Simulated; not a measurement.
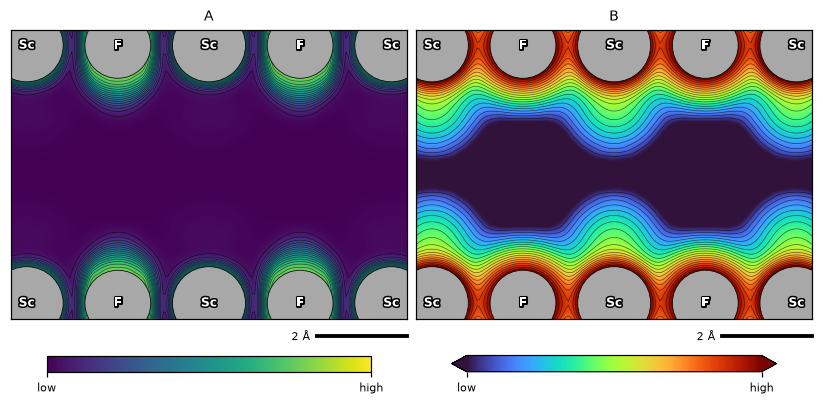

ScF₃: 2 fields on the (110) plane of the conventional cell, with unlabelled colour scales. Grey discs cover the atomic cores.

Space group Pm-3m; computed pressure about −3 GPa in this cell.

The calculation used DFT PBEsol, scalar-relativistic, plane waves, PAW.

Question: The panels show electron localisation function and valence pseudo-density in some order. Assign them.

Answer: Panel A: electron localisation function. Panel B: valence pseudo-density. From the grid: Sc–F (2.03 Å): the density is about 0.52 e/Å³ at the midpoint; the ELF peaks at about 0.80 in the valence shell of F, 0.6 Å from its nucleus, and drops to about 0.10 between the two atoms: no shared electron pair shows on this line.

Cost: a run of the PBEsol single point behind this (4 atoms in its input) took 30 s on one thread of Arm Neoverse V1, with a peak memory of 0.33 GiB. The host was shared, and the program was a development build.
